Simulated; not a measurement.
A series of calculations on Pt

## 1. Scan

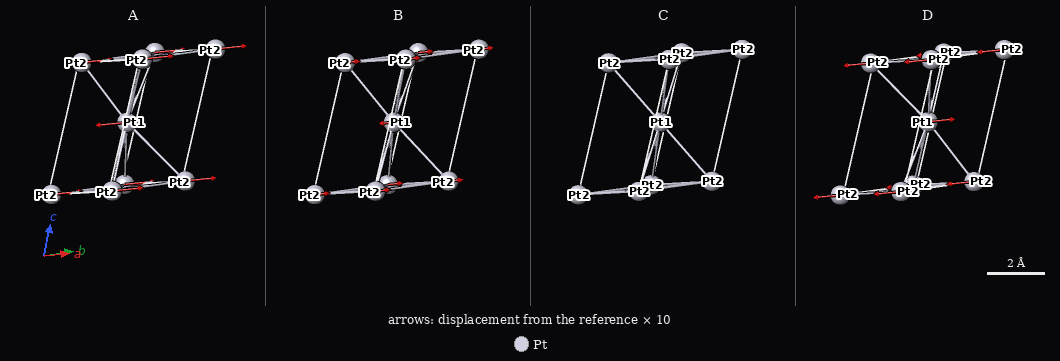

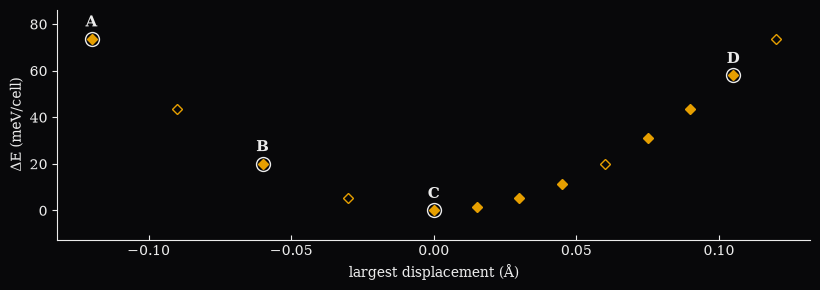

A scan of solid Pt (Fm-3m): a normal mode of wave vector (0, 0, 1/2) of the primitive cell, folded into a doubled cell, (one arbitrary combination within a set of 2 degenerate modes) is frozen in with the cell fixed, the amplitude being the largest displacement of an atom. The lettered frames are marked on the plot. Hollow markers are points alike by symmetry, not computed again. The picture is a ball-and-stick view of the cell of the calculation, seen from a free direction. Red arrows: displacements from the reference.

Theory: DFT PBE, scalar-relativistic, plane waves, PAW. Set-up: plane-wave cutoff 420 eV; k-point mesh 24 × 24 × 24; occupations gaussian; smearing width 0.15 eV; no spin polarisation. Energies (free energies at the smearing named) are counted from the relaxed crystal.

Q: Read off the main features of the energy profile.

A: The harmonic wavenumber of the mode is 90 cm⁻¹, a stable vibration. Of the computed points the lowest is at the amplitude 0.00 Å, 0.0 meV/cell. At the ends of the scan the energy is 73.7 meV/cell (−0.12 Å) and 73.7 meV/cell (0.12 Å). The well is symmetric. At the highest point the shortest interatomic distance is 2.68 Å, against 2.81 Å in the reference.

## 2. Scan

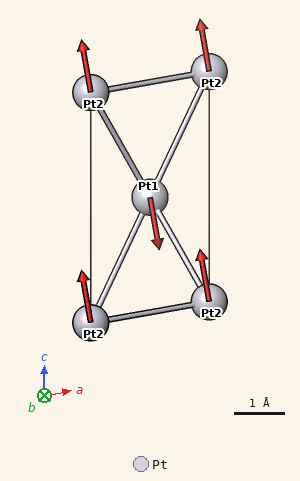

Crystalline Pt (Fm-3m): a normal mode of wave vector (0, 0, 1/2) of the primitive cell, folded into a doubled cell, is frozen in with the cell fixed, the amplitude being the largest displacement of an atom. The picture shows the reference cell. The red arrows give the direction of positive displacement. Style: ball-and-stick. Shown: the cell of the calculation, along the b axis.

These are results of an electronic-structure code, DFT PBE, scalar-relativistic, plane waves, PAW, not measurements. Set-up: plane-wave cutoff 420 eV; k-point mesh 24 × 24 × 24; occupations gaussian; smearing width 0.15 eV; no spin polarisation. Energies (free energies at the smearing named) are counted from the relaxed crystal.

```
CELL_PARAMETERS angstrom
0.00000 -1.98506 -1.98506
-1.98506 0.00000 -1.98506
1.98506 1.98506 -3.97011
ATOMIC_POSITIONS crystal
Pt 0.50000 0.50000 0.50000
Pt 0.00000 0.00000 0.00000
```

**What energies does the calculation give (the amplitude: −0.3000, −0.2250, −0.1500, −0.0750, 0.0000, 0.0375, 0.0750, 0.1125, 0.1500, 0.1875, 0.2250, 0.2625, 0.3000 Å)?**

```csv
largest displacement (Å),E − E(ref) (eV/cell)
−0.3000,2.65
−0.2250,1.39
−0.1500,0.58
−0.0750,0.14
0.0000,0.00
0.0375,0.03
0.0750,0.14
0.1125,0.32
0.1500,0.58
0.1875,0.93
0.2250,1.39
0.2625,1.95
0.3000,2.65
```

Points that are alike by symmetry were computed once.

The harmonic wavenumber of the mode is 185 cm⁻¹, a stable vibration. Of the computed points the lowest is at the amplitude 0.00 Å, 0.00 eV/cell. The well is symmetric. At the highest point the shortest interatomic distance is 2.34 Å, against 2.81 Å in the reference. The distortion takes the space group from Fm-3m to R-3m.

As a plot (hollow markers are points alike by symmetry):

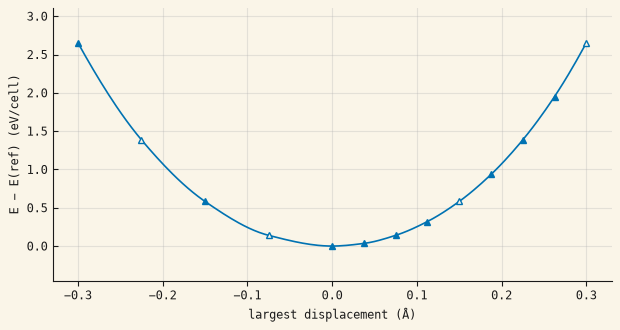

## 3. Energy map

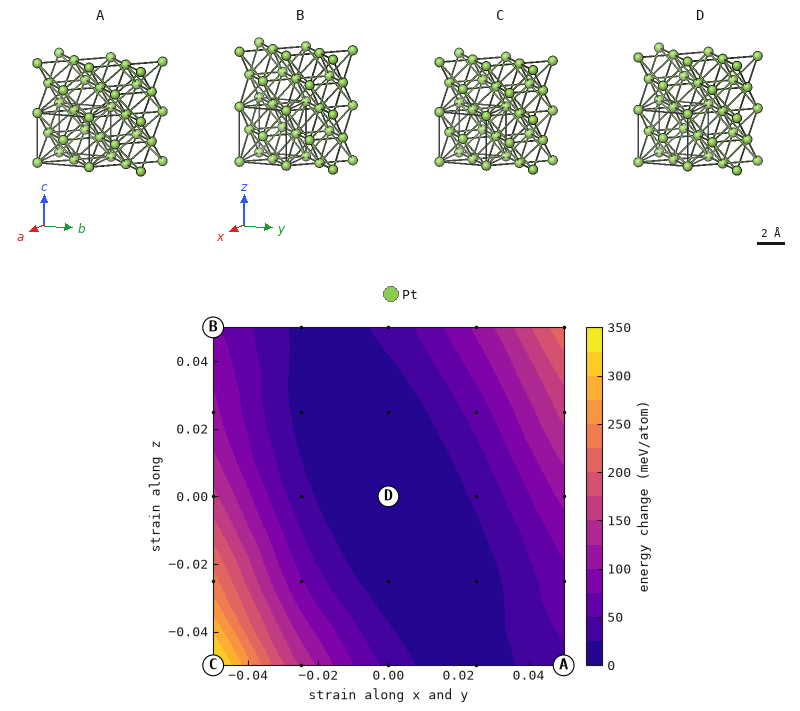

A crystal of Pt (Fm-3m): the cell is strained equally along x and y and separately along z, with the atoms kept at their fractional coordinates. x, y and z are the Cartesian axes of the input. The map is interpolated between the computed points (dots). The lettered frames are marked on it. A ball-and-stick model of the conventional cell (4 times the calculation's cell), repeated 1 × 2 × 2 with one cell outlined, seen slightly off an axis. Lengths and directions refer to the drawn axes.

Method: DFT PBE, scalar-relativistic, plane waves, PAW. (plane-wave cutoff 420 eV; k-point mesh 26 × 26 × 26; occupations gaussian; smearing width 0.15 eV; no spin polarisation). Energies (free energies at the smearing named) are counted from the relaxed crystal.

Question: Describe the energy landscape.

Answer: In pairs of (strain along x and y; strain along z): the lowest computed point lies at (0.000, 0.000) (0 meV/atom), the highest at (−0.050, −0.050) (343 meV/atom). The valley is tilted: raising the in-plane strain is made harder by raising the strain along z (cross term 0.76 of the geometric mean of the two curvatures). Over the ranges scanned the energy rises more along the first axis, the in-plane strain. The pressure runs from −24.1 GPa at (0.050, 0.050) to 57.9 GPa at (−0.050, −0.050). The frames lie at A (0.050, −0.050): 42 meV/atom, B (−0.050, 0.050): 80 meV/atom, C (−0.050, −0.050): 343 meV/atom, D (0.000, 0.000): 0 meV/atom.

## 4. Vibrations

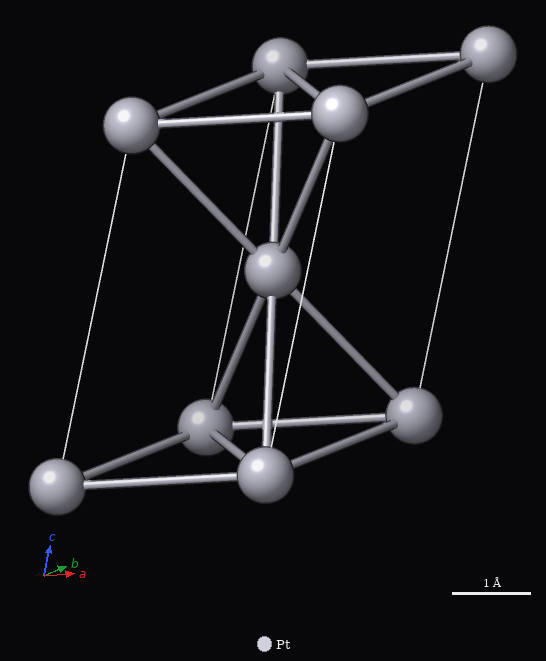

Lattice vibrations of solid Pt, at the zone centre of a doubled cell. The picture is a ball-and-stick view of the cell of the calculation, seen from a free direction.

All numbers below come from DFT PBE, scalar-relativistic, plane waves, PAW. Settings: plane-wave cutoff 420 eV; k-point mesh 24 × 24 × 24; occupations gaussian; smearing width 0.15 eV; no spin polarisation.

### Which modes does it have, at what frequencies, and is it stable there?

The calculation's cell holds 2 atoms, so there are 3 modes besides the translations, in 2 levels. No level is unstable.

```tsv
level	degeneracy	frequency (cm⁻¹)	origin
1	2	90	zone boundary
2	1	185	zone boundary
```

The displacement patterns (one member of each degenerate set):

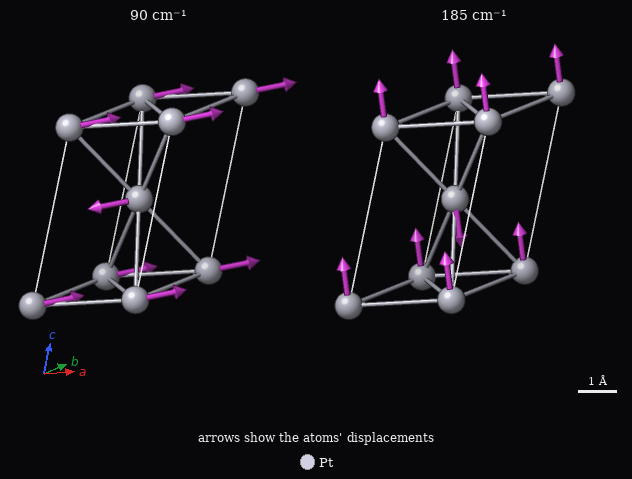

Wall time of the runs, where recorded: PBE single point (42 runs), 2.4 to 75 s each; PBE phonon run, 1.7 min. They ran on 2 threads of Intel Xeon at 2.7 GHz. Launch command: `dft run input.yaml --threads 2 --pin off --max-ram 5120MiB --backend cpu --events-out ev --progress --plain --runs-dir out`. The times give a sense of scale, and aren't a controlled comparison. The hosts were shared with other jobs. The program was a development build.
